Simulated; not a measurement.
**Band-structure calculation, with input and output: MoTe2 (part 1 of 2)**

- system: MoTe2 (P2₁/m, 12 atoms in the cell)
- method: DFT LDA, scalar-relativistic, plane waves, PAW, no spin polarisation

The structure derives from an entry of the Crystallography Open Database.

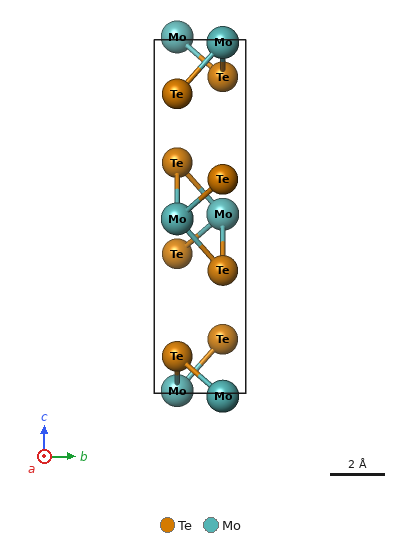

*The structure (ball-and-stick view of the cell of the calculation, along the a axis). An atom can appear more than once, as a periodic image.*

Summary

| quantity | value |
| --- | --- |
| outcome | converged |
| space group (tolerance 0.01 Å) | P2₁/m (11) |
| electrons treated | 184 |
| free energy | −73992.2956 eV |
| Fermi energy | 13.169 eV |
| gap on the k-point mesh | none (metallic) |
| pressure | −0.01 GPa |
| largest force (length of the vector) | 0.003 eV/Å |
| hardware | 8 threads of Intel Xeon @ 2.50GHz (Skylake/Cascade Lake), 189 GiB of memory available, shared host |
| wall time | 3 min (CPU time 22 min) |
| peak memory | 4.9 GiB |

Input file
```yaml
crystal:
  lattice:
    - [6.2945648887, 0.0, 0.0099970822]
    - [0.0, 3.4380946488, 0.0]
    - [-0.9196563727, 0.0, 13.3365380372]
  atoms:
    - { symbol: Te, position: [0.5569705588, 0.75, 0.3475616185] }
    - { symbol: Te, position: [0.4430294412, 0.25, 0.6524383815] }
    - { symbol: Te, position: [0.5873130372, 0.25, 0.1048202631] }
    - { symbol: Te, position: [0.4126869628, 0.75, 0.8951797369] }
    - { symbol: Te, position: [0.0949887789, 0.75, 0.1530076405] }
    - { symbol: Te, position: [0.9050112211, 0.25, 0.8469923595] }
    - { symbol: Te, position: [0.0553413822, 0.25, 0.3948505021] }
    - { symbol: Te, position: [0.9446586178, 0.75, 0.6051494979] }
    - { symbol: Mo, position: [0.319741264, 0.75, 0.5065339115] }
    - { symbol: Mo, position: [0.680258736, 0.25, 0.4934660885] }
    - { symbol: Mo, position: [0.18190756, 0.25, 0.0078673044] }
    - { symbol: Mo, position: [0.81809244, 0.75, 0.9921326956] }
basis:
  ecutwfc: 420
kpoints:
  mp_grid: { grid: [6, 10, 4] }
  band_path:
    path:
      - [0.0, 0.0, 0.0]
      - [0.0, 0.5, 0.0]
      - [0.0, 0.5, 0.5]
      - [0.0, 0.0, 0.5]
      - [0.0, 0.0, 0.0]
      - [-0.5, 0.0, 0.5]
      - [-0.5, 0.5, 0.5]
      - [0.0, 0.5, 0.0]
      - [-0.5, 0.5, 0.0]
      - [-0.5, 0.0, 0.0]
      - [0.0, 0.0, 0.0]
    npoints: 10
hamiltonian:
  xc: lda
scf:
  occupations: { method: gaussian, width: 0.1 }
  n_extra_bands: 30
output:
  forces: true
  stress: true
  eigenvalues: true
  populations: true
  dos: { projected: true, de: 0.02, nscf_kmesh: { grid: [9, 15, 6] } }
  bader: false
  write_density: true
  write_potential: true
  elf: true
  volumetric_format: npy
```

Command:
```bash
dft run input.yaml --threads 8 --pin off --max-ram 22528MiB --backend cpu --events-out ev --progress --plain --runs-dir out
```

What the program printed
```
scf.n_extra_bands = 30 over 92 filled bands (N_el = 184.0): the run solves 122 bands
Engine: dft, x86_64-unknown-linux-gnu
Pseudopotentials: kind: paw
Pseudopotential: Te, paw, valence charge 16, recommended cutoff 420 eV (normal), Te.paw
Pseudopotential: Mo, paw, valence charge 14, recommended cutoff 420 eV (normal), Mo.paw
Functional definition: SPW92
  exchange = slater_x
  correlation = pw_c
Crystal: 12 atoms, lattice volume = 288.652 Å³
Basis set: ecut = 420 eV, 5631 PW (Γ)
Bands: 122, of which v1, the nominal top of the filled ones, is band 92 counted from 1 (91 counted from 0)
Symmetry: 4 space group operations
Space group: P21/m (ITA 11), of the structure as read, at distance tolerance 6.6e-5 Å
k-points: 84 of 240
Non-local potential: Te, projectors of the file, l = 0: 2, l = 1: 2, l = 2: 2, l = 3: 2
Non-local potential: Mo, projectors of the file, l = 0: 3, l = 1: 2, l = 2: 2, l = 3: 1
PAW form: soft (Blöchl's): semilocal exchange-correlation on the pseudo side does not see the compensation charge
PAW frozen core: Te, regenerated for the run's functional, and the local potential with it (the file was generated under x = pbe(κ = 0.804, μ = 0.2195149727645171), c = pbe(β = 0.06672455060314922))
PAW frozen core: Mo, regenerated for the run's functional, and the local potential with it (the file was generated under x = pbe(κ = 0.804, μ = 0.2195149727645171), c = pbe(β = 0.06672455060314922))
PAW one-centre angular grid: Te, 590 points (default); XC on 64 Gauss nodes
PAW one-centre angular grid: Mo, 590 points (default); XC on 64 Gauss nodes
Initial density: superposition of atomic densities (neutral atoms: chi_scale 0, normalization atom), corrected by the library's trained network
Initial wavefunctions: pseudopotential atomic-orbital guess
Functional: x = slater, c = lda
SCF iter   1: F=—  HF=-73992.315600 eV  |F-HF|=—  |Δ(HF+E_count)|=         —  Δρ=7.51e-3  dr2=1.43e-1  ethr=1.77e-3  ⟨swp⟩=6.0  Hψ=39277  notcnv=0  defer=664
preconditioner: auto → LDOS  [metal: Δε(μ)=0.018 eV  Ē_g=9.128 eV  σ=0.100 eV  W_gap=0.10  n_scr=82 (ndim 8)  ℏωp=18.5 eV  f_vac=0.015  D(μ)=4.15/eV (n_scr^D=16)  β→1.0]
SCF iter   2: F=—  HF=-73992.314606 eV  |F-HF|=—  |Δ(HF+E_count)|=   9.94e-4  Δρ=4.22e-3  dr2=1.58e-1  ethr=7.76e-5  ⟨swp⟩=2.9  Hψ=19269  notcnv=0  defer=808
SCF iter   3: F=—  HF=-73992.297937 eV  |F-HF|=—  |Δ(HF+E_count)|=   1.67e-2  Δρ=1.48e-3  dr2=1.87e-2  ethr=7.76e-5  ⟨swp⟩=2.0  Hψ=11037  notcnv=0  defer=808
SCF iter   4: F=—  HF=-73992.295676 eV  |F-HF|=—  |Δ(HF+E_count)|=   2.26e-3  Δρ=2.38e-4  dr2=2.43e-4  ethr=1.02e-5  ⟨swp⟩=2.0  Hψ=10526  notcnv=0  defer=808
SCF iter   5: F=—  HF=-73992.295605 eV  |F-HF|=—  |Δ(HF+E_count)|=   7.06e-5  Δρ=4.36e-5  dr2=1.14e-5  ethr=1.32e-7  ⟨swp⟩=2.0  Hψ=15181  notcnv=0  defer=808
SCF iter   6: F=—  HF=-73992.295603 eV  |F-HF|=—  |Δ(HF+E_count)|=   2.33e-6  Δρ=1.31e-5  dr2=7.64e-7  ethr=6.20e-9  ⟨swp⟩=2.0  Hψ=17211  notcnv=0  defer=780
SCF iter   7: F=-73992.295603 eV  HF=-73992.295603 eV  |F-HF|=2.82e-8  |Δ(HF+E_count)|=   9.46e-8  Δρ=4.71e-6  dr2=5.71e-8  ethr=5.43e-11  ⟨swp⟩=16.7  Hψ=80537  notcnv=0
SCF 1 converged in 7 iterations: F = -73992.295603 eV  dr2 = 5.71e-8
  greatest PAW one-centre occupation: 0.999 electrons in one spin orbital (limit 2), on the Te atom at site 5 (counted from 0), in its partial waves of l = 2
NSCF: frozen V_eff on 101 k-points
NSCF: frozen V_eff on 224 k-points
SCF converged after 7 iterations
Free energy (F): -73992.295603 eV
Harris-Foulkes:  -73992.295603 eV  (|F-HF|=2.82e-8)
Internal energy: -73992.274114 eV  (E = F + TS)
E sigma→0 (E₀):  -73992.284858 eV
Entropy (-TS):   -0.021489 eV (-1.791 meV/atom)
Fermi energy:    13.169446 eV
--- Per-component energies (eV) ---
  E_band       = -2219.329260
  E_kinetic    = 3238.005483
  E_local      = -14318.774012  (includes V_loc(G=0)·N_el)
  E_nonlocal   = -1841.448290
  E_hartree    = 8061.428945
  E_xc         = -1728.567237
  E_vxc        = -1764.164022  (∫ρ·V_xc dr)
  E_paw        = -48442.162092  (= ΣΔE_a)
  E_vpaw       = -3655.804157  (= ΣTr[D̂ρ^β])
  E_aug_tail   = -0.001441  (compensation charges beyond the density's cutoff)
  E_ewald      = -18968.076024
  E_core_change = 7.320554  (= ΣΔE_core)
  E_smearing   = -0.021489  (= −TS)
  E_closure    = 0.000000  (closes the sum)
  Σ components = -73992.295603   (vs F -73992.295603, Δ=0.00e0)
--- Forces (eV/Å), atoms counted from 1 ---
  atom   1  Te     0.00157311    -0.00000000     0.00119453
  atom   2  Te    -0.00157311     0.00000000    -0.00119453
  atom   3  Te     0.00143361    -0.00000000    -0.00300410
  atom   4  Te    -0.00143361     0.00000000     0.00300410
  atom   5  Te     0.00309244    -0.00000000     0.00074425
  atom   6  Te    -0.00309244     0.00000000    -0.00074425
  atom   7  Te    -0.00062760    -0.00000000     0.00165495
  atom   8  Te     0.00062760     0.00000000    -0.00165495
  atom   9  Mo     0.00034824    -0.00000000    -0.00070893
  atom  10  Mo    -0.00034824     0.00000000     0.00070893
  atom  11  Mo     0.00304482     0.00000000     0.00010088
  atom  12  Mo    -0.00304482    -0.00000000    -0.00010088
  max |Σ_I F_I| component: 4.34e-19 eV/Å
--- Stress (GPa, compression-positive) ---
       -0.018961      -0.000000       0.006014
       -0.000000       0.007654      -0.000000
        0.006014      -0.000000      -0.010359
  P = ⅓ Tr σ = -0.0072 GPa (-0.072 kbar)
--- Band table (eV; the first three rows and the last of 84) ---
  k-point 0: bands = ["-47.7962", "-47.7837", "-47.7291", "-47.7161", "-23.8646", "-23.8547", "-23.8498", "-23.8481", "-23.8400", "-23.8297", "-23.8233", "-23.8220", "-23.8208", "-23.8150", "-23.8131", "-23.8018", "-23.7963", "-23.7959", "-23.7934", "-23.7921", "-23.7900", "-23.7892", "-23.7887", "-23.7810", "-23.7804", "-23.7747", "-23.7689", "-23.7680", "-23.7641", "-23.7628", "-23.7602", "-23.7515", "-23.7509", "-23.7460", "-23.7286", "-23.7265", "-23.7196", "-23.7122", "-23.7114", "-23.7067", "-23.6951", "-23.6856", "-23.6777", "-23.6727", "-22.1309", "-22.1204", "-22.0115", "-22.0105", "-21.9988", "-21.9968", "-21.8426", "-21.8341", "-21.8264", "-21.8202", "-21.6764", "-21.6625", "-0.4442", "-0.0232", "0.5258", "1.2294", "1.4878", "1.7237", "1.7440", "2.0595", "6.9088", "7.0511", "7.3250", "7.7583", "8.3559", "8.5941", "8.6308", "8.8828", "9.3803", "10.3942", "10.4023", "10.4727", "10.5191", "10.5298", "10.7698", "10.9525", "11.1646", "11.2282", "11.5834", "11.8153", "12.0328", "12.3217", "12.4752", "12.6547", "12.7083", "12.9385", "13.2476", "13.4589", "13.5501", "13.8482", "13.9954", "14.1244", "14.1607", "14.9085", "15.1423", "15.1969", "15.4445", "15.9304", "16.0805", "16.1397", "16.2389", "16.4678", "16.6248", "16.9096", "17.7269", "17.8529", "18.2328", "18.5760", "18.9875", "19.2597", "19.3875", "20.0373", "20.5345", "20.6470", "20.7855", "20.9473", "21.3939", "21.5166"]
  k-point 1: bands = ["-47.7962", "-47.7837", "-47.7291", "-47.7161", "-23.8646", "-23.8547", "-23.8498", "-23.8481", "-23.8399", "-23.8297", "-23.8233", "-23.8220", "-23.8208", "-23.8151", "-23.8131", "-23.8018", "-23.7963", "-23.7959", "-23.7934", "-23.7921", "-23.7901", "-23.7893", "-23.7886", "-23.7810", "-23.7804", "-23.7747", "-23.7689", "-23.7680", "-23.7641", "-23.7628", "-23.7602", "-23.7515", "-23.7509", "-23.7460", "-23.7286", "-23.7265", "-23.7196", "-23.7122", "-23.7114", "-23.7067", "-23.6951", "-23.6856", "-23.6777", "-23.6727", "-22.1309", "-22.1204", "-22.0115", "-22.0105", "-21.9988", "-21.9968", "-21.8426", "-21.8340", "-21.8264", "-21.8202", "-21.6764", "-21.6625", "-0.4047", "-0.1278", "0.6709", "1.1554", "1.4916", "1.5833", "1.8872", "2.0438", "6.9498", "7.1772", "7.2375", "7.8241", "8.1315", "8.2771", "8.7215", "9.1669", "9.5015", "10.4184", "10.4444", "10.4774", "10.5061", "10.5182", "10.5864", "11.0301", "11.0927", "11.2625", "11.5888", "11.7519", "12.0930", "12.3503", "12.4452", "12.4634", "12.9661", "12.9690", "13.1869", "13.4369", "13.5577", "13.7557", "14.0113", "14.1118", "14.3526", "14.9325", "15.1192", "15.1736", "15.3815", "15.5378", "16.1847", "16.3301", "16.3726", "16.4791", "16.5719", "16.7946", "17.7584", "18.0708", "18.2266", "18.5066", "18.9460", "19.0523", "19.4678", "20.0051", "20.4293", "20.5347", "20.8391", "21.2010", "21.4144", "21.6371"]
```
